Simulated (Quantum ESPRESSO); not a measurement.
# Run report: SiO$_{2}$, single-point calculation (part 1 of 3)

The run: single-point calculation of SiO$_{2}$ (Ima2, 12 atoms in the cell). Method and program: Kohn-Sham DFT of a periodic cell, PBE, SSSP 1.3 efficiency PBE, no spin polarisation (Quantum ESPRESSO 7.5).

The structure derives from an entry of the Crystallography Open Database. The volume is scaled by 0.96.

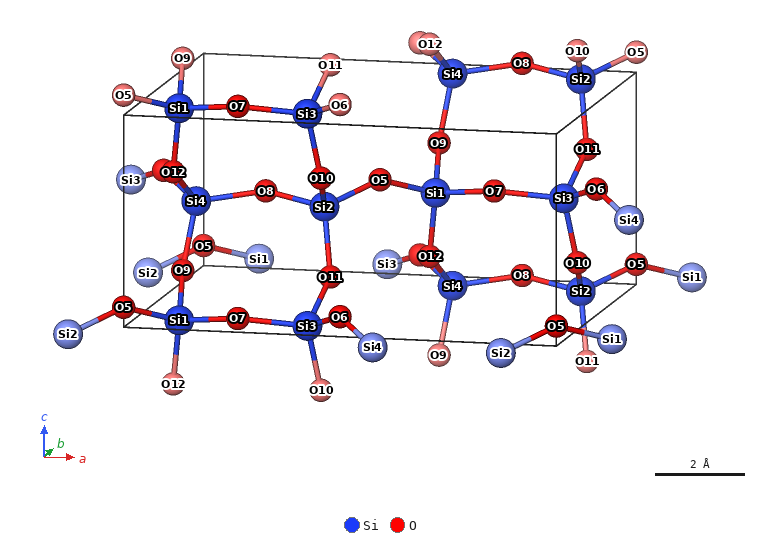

Figure 1. The structure as given in the input (ball-and-stick view of the cell 2 times as large as that of the calculation, set on its symmetry axes, seen slightly off an axis; neighbours outside the cell are drawn fainter; atoms are numbered from 1 in the order of the input). Near neighbours in the crystal (not all of them lie inside the picture): Si has 4 O at 1.59 to 1.60 Å; O has 2 Si at 1.59 to 1.60 Å.

## Key numbers

```json
{"quantity": "outcome", "value": "converged"}
{"quantity": "space group (tolerance 0.01 Å)", "value": "Ima2 (46)"}
{"quantity": "electrons treated", "value": "64"}
{"quantity": "free energy", "value": "−5173.8505 eV"}
{"quantity": "Fermi energy", "value": "4.175 eV"}
{"quantity": "gap on the k-point mesh", "value": "5.91 eV"}
{"quantity": "pressure", "value": "9.95 GPa"}
{"quantity": "largest force (length of the vector)", "value": "0.985 eV/Å"}
{"quantity": "hardware", "value": "2 threads of Arm Neoverse V2, 24 GiB of memory available, shared host"}
{"quantity": "wall time", "value": "3.3 min (CPU time 6.6 min)"}
{"quantity": "peak memory", "value": "1.2 GiB"}
```

## Remarks

The cell is under a pressure of 9.9 GPa at this level, so it is not at its equilibrium volume.

## Input file
```
&CONTROL
  calculation = 'scf'
  prefix = 'pwscf'
  outdir = './tmp'
  pseudo_dir = './pseudo'
  tprnfor = .true.
  tstress = .true.
  disk_io = 'nowf'
/
&SYSTEM
  ibrav = 0
  nat = 12
  ntyp = 2
  ecutwfc = 55
  ecutrho = 440
  nbnd = 43
  occupations = 'smearing'
  smearing = 'fd'
  degauss = 0.00367493
/
&ELECTRONS
  conv_thr = 2.4d-09
  electron_maxstep = 120
  mixing_beta = 0.5
/
ATOMIC_SPECIES
Si    28.0850 Si.pbe-n-rrkjus_psl.1.0.0.UPF
O     15.9990 O.pbe-n-kjpaw_psl.0.1.UPF
CELL_PARAMETERS angstrom
  -5.0394577527    3.9251738133    2.4447560293
   5.0394577527   -3.9251738133    2.4447560293
   5.0394577527    3.9251738133   -2.4447560293
ATOMIC_POSITIONS crystal
Si     0.1434000000    0.8981700000    0.0415700000
Si     0.8566000000    0.1018300000    0.9584300000
Si     0.1434000000    0.6018300000    0.7452300000
Si     0.8566000000    0.3981700000    0.2547700000
O      0.9056900000    0.9056900000    0.0000000000
O      0.9056900000    0.4056900000    0.5000000000
O      0.0339000000    0.7084300000    0.8254700000
O      0.8829600000    0.2084300000    0.1745300000
O      0.1246400000    0.7359000000    0.2300800000
O      0.5058200000    0.8945600000    0.7699200000
O      0.1246400000    0.3945600000    0.8887400000
O      0.5058200000    0.2359000000    0.1112600000
K_POINTS automatic
6 6 6 0 0 0
```

Launched with:
```bash
OMP_NUM_THREADS=1 mpirun -n 2 pw.x -nk 2 -in pw.in > pw.out
```

## The program's output
```
This program is part of the open-source Quantum ESPRESSO suite
     for quantum simulation of materials; please cite
         "P. Giannozzi et al., J. Phys.:Condens. Matter 21 395502 (2009);
         "P. Giannozzi et al., J. Phys.:Condens. Matter 29 465901 (2017);
         "P. Giannozzi et al., J. Chem. Phys. 152 154105 (2020);
          URL
     in publications or presentations arising from this work. More details at

     file O.pbe-n-kjpaw_psl.0.1.UPF: wavefunction(s)  2P renormalized
     Message from routine setup:
     using ibrav=0 with symmetry is DISCOURAGED, use correct ibrav instead

     K-points division:     npool     =       2
     Subspace diagonalization in iterative solution of the eigenvalue problem:
     a serial algorithm will be used

     G-vector sticks info
     --------------------
     sticks:   dense  smooth     PW     G-vecs:    dense   smooth      PW
     Sum        3907    1957    611               203369    71919   12471

     Using Slab Decomposition

     bravais-lattice index     =            0
     lattice parameter (alat)  =      12.9249  a.u.
     unit-cell volume          =    1305.3736 (a.u.)^3
     number of atoms/cell      =           12
     number of atomic types    =            2
     number of electrons       =        64.00
     number of Kohn-Sham states=           43
     kinetic-energy cutoff     =      55.0000  Ry
     charge density cutoff     =     440.0000  Ry
     scf convergence threshold =      2.4E-09
     mixing beta               =       0.5000
     number of iterations used =            8  plain     mixing
     Exchange-correlation= SLA  PW   PBX  PBC
                           (   1   4   3   4   0   0   0)

     celldm(1)=  12.924947  celldm(2)=   0.000000  celldm(3)=   0.000000
     celldm(4)=   0.000000  celldm(5)=   0.000000  celldm(6)=   0.000000

     crystal axes: (cart. coord. in units of alat)
               a(1) = (  -0.736807   0.573890   0.357442 )
               a(2) = (   0.736807  -0.573890   0.357442 )
               a(3) = (   0.736807   0.573890  -0.357442 )

     reciprocal axes: (cart. coord. in units 2 pi/alat)
               b(1) = (  0.000000  0.871246  1.398828 )
               b(2) = (  0.678604  0.000000  1.398828 )
               b(3) = (  0.678604  0.871246  0.000000 )

     PseudoPot. # 1 for Si read from file:
     Si.pbe-n-rrkjus_psl.1.0.0.UPF
     Pseudo is Ultrasoft + core correction, Zval =  4.0
     Generated using "atomic" code by A. Dal Corso  v.5.1
     Using radial grid of 1141 points,  6 beta functions with:
                l(1) =   0
                l(2) =   0
                l(3) =   1
                l(4) =   1
                l(5) =   2
                l(6) =   2
     Q(r) pseudized with 0 coefficients

     PseudoPot. # 2 for O  read from file:
     O.pbe-n-kjpaw_psl.0.1.UPF
     Pseudo is Projector augmented-wave + core cor, Zval =  6.0
     Generated using "atomic" code by A. Dal Corso  v.5.0.99 svn rev. 10869
     Shape of augmentation charge: BESSEL
     Using radial grid of 1095 points,  4 beta functions with:
                l(1) =   0
                l(2) =   0
                l(3) =   1
                l(4) =   1
     Q(r) pseudized with 0 coefficients

     atomic species   valence    mass     pseudopotential
     Si                4.00    28.08500     Si( 1.00)
     O                 6.00    15.99900     O ( 1.00)

      4 Sym. Ops. (no inversion) found ( 2 have fractional translation)

   Cartesian axes

     site n.     atom                  positions (alat units)
         1        Si     tau(   1) = (   0.5867491  -0.4092987   0.3574420  )
         2        Si     tau(   2) = (   0.1500582   0.9831891   0.0000000  )
         3        Si     tau(   3) = (   0.8868654   0.1645918  -0.0000000  )
         4        Si     tau(   4) = (  -0.1500582   0.4092987   0.3574420  )
         5        O      tau(   5) = (  -0.0000000  -0.0000000   0.6474633  )
         6        O      tau(   6) = (   0.0000000   0.5738904   0.2900213  )
         7        O      tau(   7) = (   1.1052109   0.0866230  -0.0297177  )
         8        O      tau(   8) = (  -0.3684036   0.4872674   0.3277243  )
         9        O      tau(   9) = (   0.6199054  -0.2187556   0.2253529  )
        10        O      tau(  10) = (   0.8537091   0.2187556   0.2253529  )
        11        O      tau(  11) = (   0.8537091   0.3551349  -0.1320891  )
        12        O      tau(  12) = (  -0.1169018   0.2187556   0.2253529  )

     number of k points=    46  Fermi-Dirac smearing, width (Ry)=  0.0037
                       cart. coord. in units 2pi/alat
        k(    1) = (   0.0000000   0.0000000   0.0000000), wk =   0.0092593
        k(    2) = (   0.1131006   0.1452077   0.0000000), wk =   0.0370370
        k(    3) = (   0.2262012   0.2904155   0.0000000), wk =   0.0370370
        k(    4) = (  -0.3393018  -0.4356232   0.0000000), wk =   0.0185185
        k(    5) = (   0.1131006   0.0000000   0.2331380), wk =   0.0370370
        k(    6) = (   0.2262012   0.1452077   0.2331380), wk =   0.0740741
        k(    7) = (   0.3393018   0.2904155   0.2331380), wk =   0.0740741
        k(    8) = (  -0.2262012  -0.4356232   0.2331380), wk =   0.0740741
        k(    9) = (  -0.1131006  -0.2904155   0.2331380), wk =   0.0740741
        k(   10) = (   0.0000000  -0.1452077   0.2331380), wk =   0.0370370
        k(   11) = (   0.2262012   0.0000000   0.4662761), wk =   0.0370370
        k(   12) = (   0.3393018   0.1452077   0.4662761), wk =   0.0740741
        k(   13) = (   0.4524023   0.2904155   0.4662761), wk =   0.0740741
        k(   14) = (  -0.1131006  -0.4356232   0.4662761), wk =   0.0740741
        k(   15) = (  -0.0000000  -0.2904155   0.4662761), wk =   0.0370370
        k(   16) = (   0.1131006  -0.1452077   0.4662761), wk =   0.0740741
        k(   17) = (  -0.3393018  -0.0000000  -0.6994141), wk =   0.0185185
        k(   18) = (  -0.2262012   0.1452077  -0.6994141), wk =   0.0740741
        k(   19) = (  -0.1131006   0.2904155  -0.6994141), wk =   0.0740741
        k(   20) = (  -0.6786035  -0.4356232  -0.6994141), wk =   0.0185185
        k(   21) = (   0.2262012   0.2904155   0.4662761), wk =   0.0740741
        k(   22) = (   0.3393018   0.4356232   0.4662761), wk =   0.0370370
        k(   23) = (   0.0000000   0.0000000   0.4662761), wk =   0.0185185
        k(   24) = (   0.3393018   0.2904155   0.6994141), wk =   0.0370370
        k(   25) = (   0.4524023   0.4356232   0.6994141), wk =   0.0370370
        k(   26) = (  -0.0000000  -0.1452077   0.6994141), wk =   0.0370370
        k(   27) = (   0.1131006   0.0000000   0.6994141), wk =   0.0370370
        k(   28) = (  -0.6786035  -0.2904155  -0.4662761), wk =   0.0370370
        k(   29) = (  -0.5655029  -0.1452077  -0.4662761), wk =   0.0740741
        k(   30) = (  -0.4524023   0.0000000  -0.4662761), wk =   0.0370370
        k(   31) = (  -0.0000000   0.4356232  -0.2331380), wk =   0.0370370
        k(   32) = (  -0.5655029  -0.2904155  -0.2331380), wk =   0.0740741
        k(   33) = (  -0.4524023  -0.1452077  -0.2331380), wk =   0.0740741
        k(   34) = (  -0.3393018   0.0000000  -0.2331380), wk =   0.0370370
        k(   35) = (   0.0000000   0.2904155   0.0000000), wk =   0.0185185
        k(   36) = (   0.1131006   0.4356232   0.0000000), wk =   0.0370370
        k(   37) = (  -0.4524023  -0.2904155   0.0000000), wk =   0.0370370
        k(   38) = (  -0.3393018  -0.1452077   0.0000000), wk =   0.0370370
        k(   39) = (  -0.2262012   0.0000000   0.0000000), wk =   0.0185185
        k(   40) = (  -0.0000000  -0.0000000   0.9325521), wk =   0.0185185
        k(   41) = (  -0.6786035  -0.1452077  -0.2331380), wk =   0.0370370
        k(   42) = (  -0.5655029  -0.0000000  -0.2331380), wk =   0.0370370
        k(   43) = (  -0.0000000   0.5808310  -0.0000000), wk =   0.0185185
        k(   44) = (  -0.5655029  -0.1452077  -0.0000000), wk =   0.0370370
        k(   45) = (  -0.4524023  -0.0000000  -0.0000000), wk =   0.0185185
        k(   46) = (  -0.6786035  -0.8712464  -1.3988282), wk =   0.0092593

     Dense  grid:   203369 G-vectors     FFT dimensions: (  90,  90,  90)

     Smooth grid:    71919 G-vectors     FFT dimensions: (  64,  64,  64)

     Initial potential from superposition of free atoms

     starting charge      63.9978, renormalised to      64.0000
     Starting wfcs are   48 randomized atomic wfcs
     Checking if some PAW data can be deallocated...

     Self-consistent Calculation

     iteration #  1     ecut=    55.00 Ry     beta= 0.50
     Davidson diagonalization with overlap
     ethr =  1.00E-02,  avg # of iterations =  4.3

     total energy              =    -379.28526019 Ry
     estimated scf accuracy    <       3.13546756 Ry

     iteration #  2     ecut=    55.00 Ry     beta= 0.50
     Davidson diagonalization with overlap
     ethr =  4.90E-03,  avg # of iterations =  2.3

     total energy              =    -380.24595487 Ry
     estimated scf accuracy    <       0.28391772 Ry

     iteration #  3     ecut=    55.00 Ry     beta= 0.50
     Davidson diagonalization with overlap
     ethr =  4.44E-04,  avg # of iterations =  7.5

     total energy              =    -380.26250555 Ry
     estimated scf accuracy    <       0.03846790 Ry

     iteration #  4     ecut=    55.00 Ry     beta= 0.50
     Davidson diagonalization with overlap
     ethr =  6.01E-05,  avg # of iterations =  5.4

     total energy              =    -380.26930341 Ry
     estimated scf accuracy    <       0.02023276 Ry

     iteration #  5     ecut=    55.00 Ry     beta= 0.50
     Davidson diagonalization with overlap
     ethr =  3.16E-05,  avg # of iterations =  2.5

     total energy              =    -380.27048122 Ry
     estimated scf accuracy    <       0.00155398 Ry

     iteration #  6     ecut=    55.00 Ry     beta= 0.50
     Davidson diagonalization with overlap
     ethr =  2.43E-06,  avg # of iterations = 10.1

     total energy              =    -380.27099391 Ry
     estimated scf accuracy    <       0.00002456 Ry

     iteration #  7     ecut=    55.00 Ry     beta= 0.50
     Davidson diagonalization with overlap
     ethr =  3.84E-08,  avg # of iterations =  2.5

     total energy              =    -380.27099895 Ry
     estimated scf accuracy    <       0.00000909 Ry

     iteration #  8     ecut=    55.00 Ry     beta= 0.50
     Davidson diagonalization with overlap
     ethr =  1.42E-08,  avg # of iterations =  1.0

     total energy              =    -380.27099925 Ry
     estimated scf accuracy    <       0.00000249 Ry

     iteration #  9     ecut=    55.00 Ry     beta= 0.50
     Davidson diagonalization with overlap
     ethr =  3.88E-09,  avg # of iterations =  2.0

     total energy              =    -380.27099938 Ry
     estimated scf accuracy    <       0.00000037 Ry

     iteration # 10     ecut=    55.00 Ry     beta= 0.50
     Davidson diagonalization with overlap
     ethr =  5.71E-10,  avg # of iterations =  2.1

     total energy              =    -380.27099947 Ry
     estimated scf accuracy    <       0.00000003 Ry

     iteration # 11     ecut=    55.00 Ry     beta= 0.50
     Davidson diagonalization with overlap
     ethr =  3.92E-11,  avg # of iterations =  3.0

     End of self-consistent calculation

          k = 0.0000 0.0000 0.0000 (  8969 PWs)   bands (ev):

   -19.3909 -18.3699 -17.8383 -17.8199 -17.2474 -17.1885 -17.1717 -17.1226
    -7.9660  -7.7462  -7.2914  -5.4473  -5.3991  -5.0833  -5.0738  -4.5215
    -3.4036  -2.7236  -2.4154  -2.2021  -1.8347  -1.6941  -1.6395  -1.4610
    -1.3119  -1.0875  -1.0413  -0.8767  -0.6611  -0.4940  -0.2216  -0.0690
     6.1457   9.6459   9.6609   9.9117   9.9539  10.2128  10.2500  10.4064
    10.5498  11.4778  11.6193

          k = 0.1131 0.1452 0.0000 (  9002 PWs)   bands (ev):

   -19.3591 -18.4620 -17.9317 -17.6675 -17.2363 -17.1955 -17.1648 -17.1250
    -8.1635  -7.7523  -7.0447  -5.4788  -5.3600  -5.1007  -5.0377  -4.5712
    -3.3816  -2.7353  -2.4125  -2.1984  -1.8530  -1.7448  -1.6907  -1.4712
    -1.3282  -1.1174  -1.0810  -0.7858  -0.6818  -0.4490  -0.2132  -0.0347
     6.3216   9.1201   9.7272   9.8503   9.8621  10.2596  10.3741  10.6749
    10.7533  11.1321  11.5593

          k = 0.2262 0.2904 0.0000 (  8989 PWs)   bands (ev):

   -19.2789 -18.6418 -17.9656 -17.5432 -17.2066 -17.2004 -17.1577 -17.1328
    -8.4171  -7.7467  -6.6978  -5.5537  -5.2723  -5.1092  -4.9702  -4.6997
    -3.3244  -2.7676  -2.3867  -2.1818  -2.0397  -1.8482  -1.6429  -1.4997
    -1.3461  -1.2096  -1.0864  -0.7601  -0.6123  -0.4212  -0.1528   0.0176
     6.8012   8.3229   9.7223   9.8146   9.8901  10.3422  10.4478  10.6917
    10.9259  11.0977  11.5104

          k =-0.3393-0.4356 0.0000 (  8980 PWs)   bands (ev):

   -19.2229 -18.7400 -17.9727 -17.5023 -17.2075 -17.1711 -17.1609 -17.1419
    -8.5149  -7.7428  -6.5440  -5.6016  -5.2218  -5.1118  -4.8625  -4.8448
    -3.2857  -2.7917  -2.3088  -2.2322  -2.1592  -1.8911  -1.5645  -1.5488
    -1.3473  -1.2565  -1.0907  -0.7801  -0.4953  -0.4879  -0.0981   0.0336
     7.3662   7.6519   9.6897   9.8322  10.0023  10.2627  10.4807  10.5886
    10.9194  11.2517  11.5331

          k = 0.1131 0.0000 0.2331 (  8997 PWs)   bands (ev):

   -19.3128 -18.3228 -18.0507 -17.7595 -17.2384 -17.1969 -17.1759 -17.1333
    -8.0272  -7.4523  -7.3753  -5.4684  -5.3529  -5.0877  -4.9945  -4.5082
    -3.3762  -2.8246  -2.5715  -2.2010  -1.7383  -1.7103  -1.6856  -1.6099
    -1.3421  -1.1142  -1.0490  -0.8552  -0.6729  -0.4743  -0.2549  -0.0033
     6.4984   9.5447   9.5946   9.9053   9.9336  10.1964  10.2698  10.4276
    10.6007  11.4634  11.4920

          k = 0.2262 0.1452 0.2331 (  8986 PWs)   bands (ev):

   -19.2564 -18.4705 -18.1039 -17.6184 -17.2202 -17.2048 -17.1692 -17.1354
    -8.2879  -7.5254  -6.9696  -5.5151  -5.3231  -5.0915  -4.9270  -4.5953
    -3.3322  -2.8853  -2.5177  -2.1911  -1.9241  -1.8381  -1.6298  -1.5400
    -1.3734  -1.1262  -1.0453  -0.8294  -0.7078  -0.4976  -0.1361   0.0303
     6.7814   8.9534   9.6459   9.8462   9.9776  10.2508  10.2924  10.4404
    10.9062  11.3607  11.5020

          k = 0.3393 0.2904 0.2331 (  8988 PWs)   bands (ev):

   -19.1723 -18.6539 -18.0877 -17.5408 -17.2112 -17.1911 -17.1705 -17.1398
    -8.4508  -7.5849  -6.6309  -5.6151  -5.2732  -5.0680  -4.8400  -4.7391
    -3.2837  -2.9404  -2.4209  -2.2116  -2.1200  -1.9558  -1.5626  -1.5143
    -1.3475  -1.1988  -1.0482  -0.8232  -0.6532  -0.5208  -0.0525   0.0497
     7.3144   8.2038   9.6146   9.8263   9.9181  10.2720  10.2987  10.5681
    11.1692  11.3240  11.5457

          k =-0.2262-0.4356 0.2331 (  8979 PWs)   bands (ev):

   -19.1633 -18.6813 -18.0581 -17.5488 -17.2150 -17.1888 -17.1704 -17.1416
    -8.4364  -7.6379  -6.5539  -5.6662  -5.2318  -5.0564  -4.9152  -4.7054
    -3.2994  -2.9203  -2.3723  -2.2885  -2.1525  -1.9301  -1.5444  -1.4909
    -1.3265  -1.2407  -1.0692  -0.7954  -0.5889  -0.5451  -0.1158   0.0781
     7.4621   8.0293   9.5202   9.7782   9.8617  10.2590  10.3679  10.7310
    11.1510  11.3489  11.4498

          k =-0.1131-0.2904 0.2331 (  8989 PWs)   bands (ev):

   -19.2455 -18.5370 -18.0114 -17.6502 -17.2305 -17.1931 -17.1741 -17.1373
    -8.2327  -7.7041  -6.7927  -5.5945  -5.2466  -5.0730  -5.0064  -4.5878
    -3.3558  -2.8540  -2.4727  -2.2638  -2.0380  -1.8018  -1.5568  -1.5065
    -1.3429  -1.1771  -1.0932  -0.7365  -0.6719  -0.4662  -0.2635   0.0613
     6.8834   8.7744   9.4614   9.7237   9.9043  10.1908  10.4253  10.7576
    10.9788  11.2800  11.5794

          k = 0.0000-0.1452 0.2331 (  8996 PWs)   bands (ev):

   -19.3087 -18.3760 -17.9384 -17.8206 -17.2419 -17.1866 -17.1844 -17.1338
    -7.8830  -7.8047  -7.1464  -5.5036  -5.3208  -5.0602  -5.0403  -4.5090
    -3.3862  -2.8119  -2.5523  -2.2305  -1.8546  -1.7226  -1.6027  -1.5618
    -1.3081  -1.1397  -1.0832  -0.7988  -0.6668  -0.4203  -0.3506   0.0092
     6.5346   9.4131   9.5514   9.7171  10.0231  10.1485  10.3119  10.4978
    10.7880  11.4101  11.5702

          k = 0.2262 0.0000 0.4663 (  8990 PWs)   bands (ev):

   -19.0904 -18.3863 -18.1916 -17.8382 -17.2198 -17.2147 -17.1724 -17.1572
    -7.9815  -7.5834  -6.8816  -5.7460  -5.1038  -5.0241  -4.8496  -4.5372
    -3.3111  -3.0768  -2.6708  -2.2279  -2.1543  -1.8169  -1.6429  -1.4840
    -1.4373  -1.1830  -1.0229  -0.8203  -0.6800  -0.6579  -0.0926   0.0848
     7.3943   9.5000   9.5487   9.5539   9.8132  10.0824  10.2337  10.4697
    10.8809  11.0016  11.5425

          k = 0.3393 0.1452 0.4663 (  8998 PWs)   bands (ev):
```
